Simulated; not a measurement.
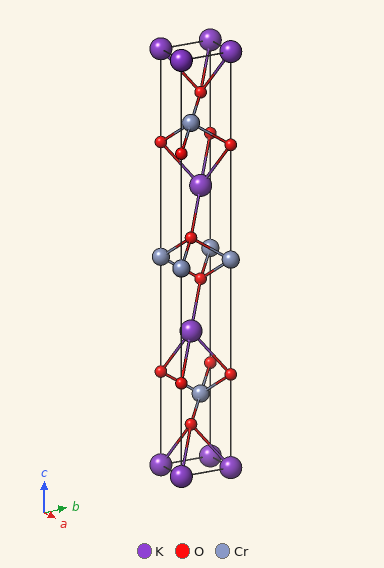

Shown here is a ball-and-stick view of the crystal, taken slightly off an axis. One conventional unit cell is outlined, and atoms on its boundary appear in each equivalent place. Cell: a = 3.03 Å, b = 3.03 Å, c = 17.81 Å, α = 90.00°, β = 90.00°, γ = 120.00°.

The model is a structure as deposited in the Crystallography Open Database, scaled to 98.6 % of the listed volume; its atoms and cell weren't optimised. It went into a calculation with the program.

Q: What is this?

A: Formula: KCrO₂. Its lattice is rhombohedral (trigonal R), its space group R-3m (No. 166). In the cell are 3 K, 3 Cr, 6 O, which makes 3 formula units. Each K has six O at about 2.6 Å. O bonds to three Cr and three K in a distorted octahedral arrangement (about 2.0 Å to Cr, 2.6 Å to K). Each Cr atom is coordinated by six O in a distorted octahedral arrangement at about 2.0 Å. Some metal-metal contacts may not be counted. With all bonds counted the structure is a three-dimensional framework. Leaving out the bonds to K, what remains is CrO2 layers parallel to (001).

Theory: DFT, PAW plane waves, r2SCAN. Numerical settings: E_cut = 500 eV, k-points about 0.35 Å⁻¹ apart, Fermi-Dirac smearing of 0.032 eV, collinear spins.

Q: Which atoms carry magnetic moments in this run, and how do they order?

A: The state reached is antiferromagnetic. Sizes: Cr 2.4 μB; net moment 0.0 μB in the run's cell of 8 atoms.

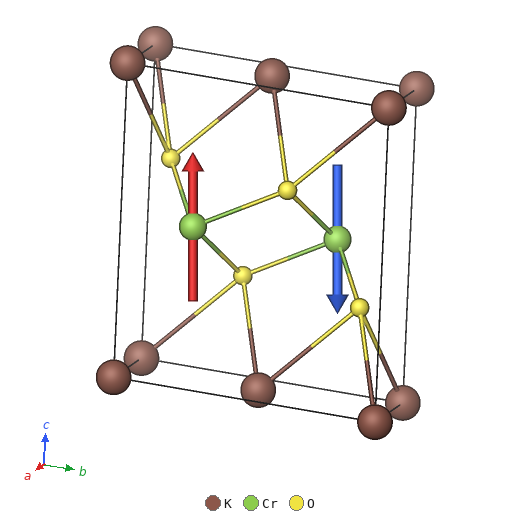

Site moments above 0.25 μB as arrows, small induced ones on non-metal atoms left out (red along the largest or up, blue against, purple across). The run's cell of 8 atoms is drawn in a reduced setting, so axes and origin can differ from the first picture.

Q: What does the calculation say: metal or gapped?

A: A semiconductor at this level, with a gap of 2.78 eV on the k-mesh.

Q: What does a Bader analysis give?

A: K +0.81 e; Cr +1.80 e; O -1.31 e.

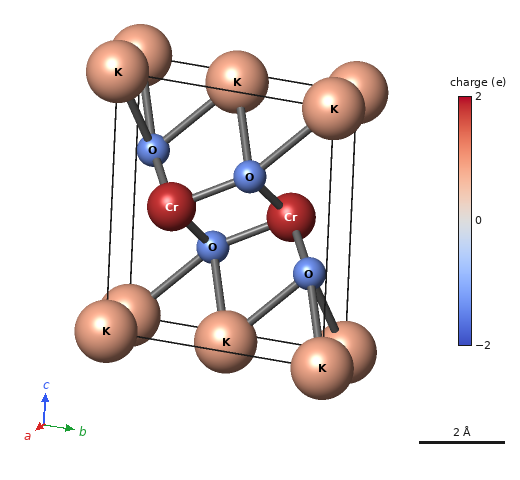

The atoms coloured by those charges. The run's cell of 8 atoms is drawn in a reduced setting, so axes and origin can differ from the first picture.

Q: Does the calculation find this structure at rest?

A: No. The largest force is 0.06 eV/Å, on O. The pressure is 1.7 GPa, so the cell would expand.

The run behind this (8 atoms in its input) took 2.4 min of wall time on one thread (processor not recorded). The program was a development build.
